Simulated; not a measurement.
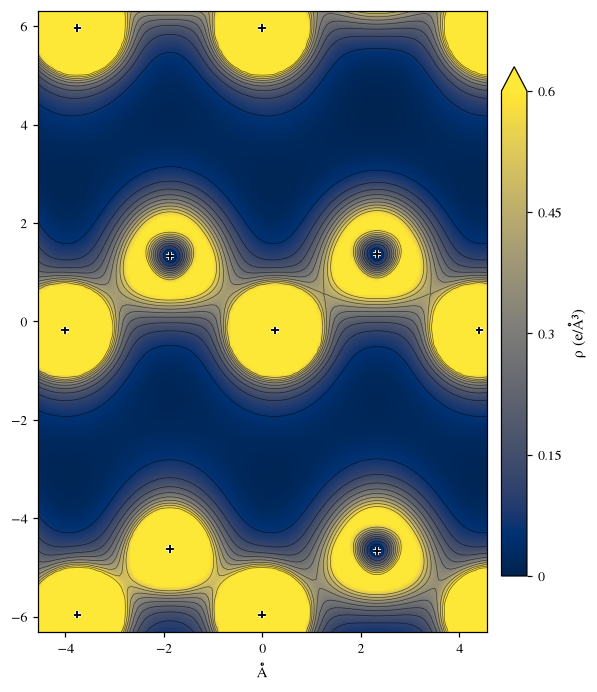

The valence electron density on a plane through atoms (crosses mark nuclei in the plane).

The calculation used DFT PBE, scalar-relativistic, plane waves, PAW.

Candidates:
A. InP, a = 5.96 Å, b = 5.96 Å, c = 5.96 Å, α = 90.00°, β = 90.00°, γ = 90.00°. Space group F-43m; a structure from a database of computed crystals, not necessarily the ambient phase.
B. Si₃₁Te (cell with a defect), a = 9.47 Å, b = 9.47 Å, c = 9.47 Å, α = 109.47°, β = 109.47°, γ = 109.47°. 
C. In₈P₇C (cell charge −1, with a compensating background) (cell with a defect), a = 8.43 Å, b = 8.43 Å, c = 8.43 Å, α = 60.00°, β = 60.00°, γ = 60.00°. 

Q: Which candidate gave the map?

A: Candidate C: In₈P₇C on the (11̄0) plane of the calculation cell, which holds In, C and P. In–C (2.30 Å): ρ is about 0.5 e/Å³ halfway. In–P (2.62 Å): the density is about 0.4 e/Å³ at the midpoint.

Time and hardware: 3 timed runs behind this (inputs of 2 to 32 atoms) took 24 s to 2.9 min of wall time each, on 4 threads of Intel Xeon at 2.1 GHz (Emerald Rapids). The hosts were shared, so the times are rough. The program was a development build.
